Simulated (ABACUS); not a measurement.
# Energy of AlGaP₂ along an even scaling of the cell

System: AlGaP₂ (P-4m2, 4 atoms in the cell).
Method: Kohn-Sham DFT of a periodic cell, PBE, PseudoDojo NC SR 0.4.1 PBE standard, no spin polarisation (ABACUS 3.10.1).

The 7 runs differ only in the geometry, by an even scaling of the cell at fixed fractional positions. The structure derives from a Materials Project entry.

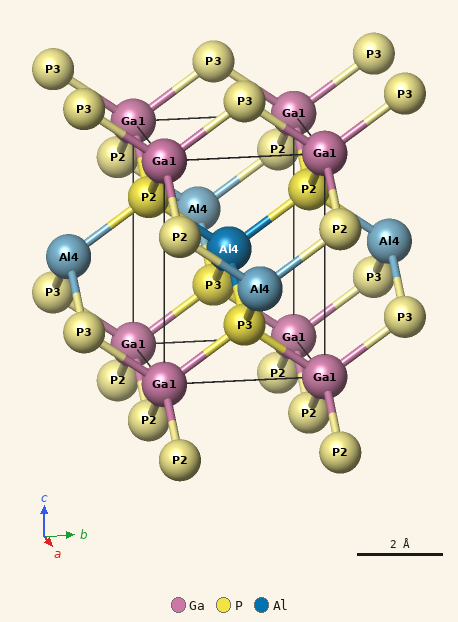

Figure 1. The structure of run 4 (ball-and-stick view of the cell of the calculation, seen slightly off an axis; neighbours outside the cell are drawn fainter; atoms are numbered from 1 in the order of the input).

### Input file of run 4
```
INPUT_PARAMETERS
suffix              AlGaP2
calculation         scf
basis_type          pw
pseudo_dir          ./
symmetry            1
dft_functional      pbe
ecutwfc             81
pseudo_rcut         10
nspin               1
nbands              17
ks_solver           dav
smearing_method     fd
smearing_sigma      0.00367493
scf_thr             1e-08
scf_nmax            100
mixing_type         broyden
mixing_beta         0.7
cal_force           1
cal_stress          1
kpar                4
```

### File STRU of run 4
```
ATOMIC_SPECIES
Ga 69.7230 Ga.upf
P 30.9738 P.upf
Al 26.9815 Al.upf

LATTICE_CONSTANT
1.8897261246

LATTICE_VECTORS
3.8654923400 0.0000000000 0.0000000000
0.0000000000 3.8654923400 0.0000000000
0.0000000000 0.0000000000 5.4556078100

ATOMIC_POSITIONS
Direct

Ga
0.0
1
0.0000000000 0.0000000000 0.0000000000 1 1 1

P
0.0
2
0.5000000000 0.0000000000 0.7496088000 1 1 1
0.0000000000 0.5000000000 0.2503912000 1 1 1

Al
0.0
1
0.5000000000 0.5000000000 0.5000000000 1 1 1
```

### File KPT of run 4
```
K_POINTS
0
Gamma
7 7 5 0 0 0
```

Command:
```bash
OMP_NUM_THREADS=1 mpirun -np 4 abacus > log
```

Lattice vectors (Å) and fractional positions of run 4:
```
   3.865492    0.000000    0.000000
   0.000000    3.865492    0.000000
   0.000000    0.000000    5.455608
Ga  0.000000  0.000000  0.000000
P   0.500000  0.000000  0.749609
P   0.000000  0.500000  0.250391
Al  0.500000  0.500000  0.500000
```

Run 6 differs from it as follows:
```diff
-3.8654923400 0.0000000000 0.0000000000
-0.0000000000 3.8654923400 0.0000000000
-0.0000000000 0.0000000000 5.4556078100
+3.9163599147 0.0000000000 0.0000000000
+0.0000000000 3.9163599147 0.0000000000
+0.0000000000 0.0000000000 5.5274003563
```

### Results, with one run withheld

| run | volume per atom (Å³) | free energy per atom, from the lowest run given (meV) | pressure (GPa) | gap on the mesh (eV) |
| --- | --- | --- | --- | --- |
| 1 | 19.157 | 41.54 | 8.30 | 1.52 |
| 2 | 19.564 | 23.37 | 6.01 | 1.56 |
| 3 | 19.972 | 10.74 | 3.94 | 1.60 |
| 4 | 20.379 | 3.12 | 2.07 | 1.63 |
| 5 | 20.787 | 0.00 | 0.39 | 1.66 |
| 6 | 21.195 | ? | ? | ? |
| 7 | 21.602 | 5.55 | −2.49 | 1.69 |

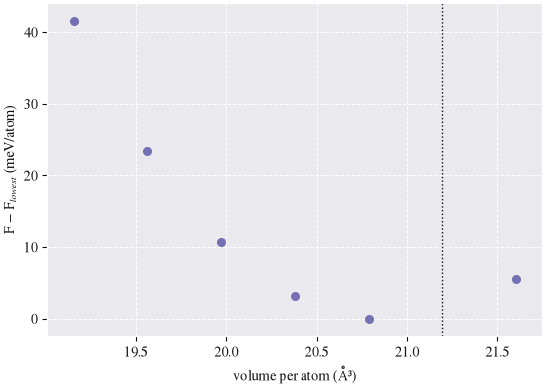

Figure 2. Free energy per atom of the runs given; the dotted line marks run 6.

What should run 6 give?

A cubic polynomial in V^(−2/3) (the Birch–Murnaghan form), fitted to the 6 runs given, misses them by at most 0.01 meV per atom. With x = V^(−2/3) − 0.13475 Å⁻², it reads F = 5.5946 + 3935.5 x + 6.7919e+05 x² + 8.3883e+05 x³ (meV per atom). At run 6 it gives 0.95 meV per atom, and the run itself gives 0.95. The slope of the fit gives a pressure −dF/dV of −1.12 GPa there, and the run prints −1.13 GPa. The fit has its minimum at 20.890 Å³ per atom, where V d²F/dV² gives 79.6 GPa. Cell shape and fractional positions are held, so this is the stiffness under even scaling; the relaxed bulk modulus wasn't computed. The gap on the mesh lies between 1.52 eV (run 1) and 1.69 eV (run 6); run 6 has 1.69 eV. These are gaps of this functional on this mesh, which can miss the band edges; they aren't the measured gap.

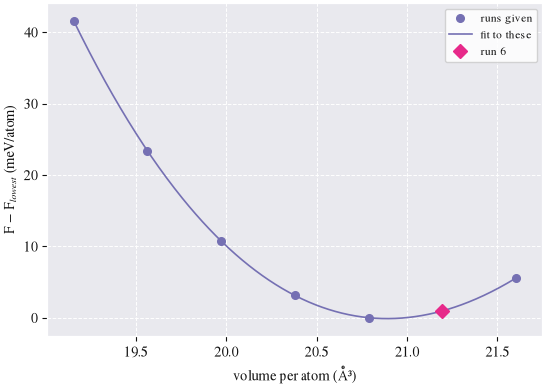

Figure 3. The fit and the withheld run.

### Some lines of the output (run 6)
```
[...]
                             Volume (A^3) = 84.7785
 E_Fermi        0.4498744856         6.1208563883
 E_Fermi        0.4864325170         6.6182539232
 E_Fermi        0.4861411248         6.6142893290
 E_Fermi        0.4894088417         6.6587488982
 E_Fermi        0.4898065308         6.6641597358
 E_Fermi        0.4899082254         6.6655433630
 E_Fermi        0.4898980824         6.6654053600
 E_KS(sigma->0) -185.4344619824      -2522.9652885249
 E_Fermi        0.4899108552         6.6655791426
 final etot is -2522.9652885 eV
 EFERMI = 6.6655791426 eV
 TOTAL-PRESSURE: -11.271282 KBAR
 !FINAL_ETOT_IS -2522.9652885264536053 eV
```

Timing: 7 timed runs behind this (PBE equation of state; inputs of 4 atoms) needed 15 to 16 s of wall time each (median 15 s), on 4 MPI ranks of Intel Xeon Platinum 8488C (Sapphire Rapids). The hosts were shared with other jobs.
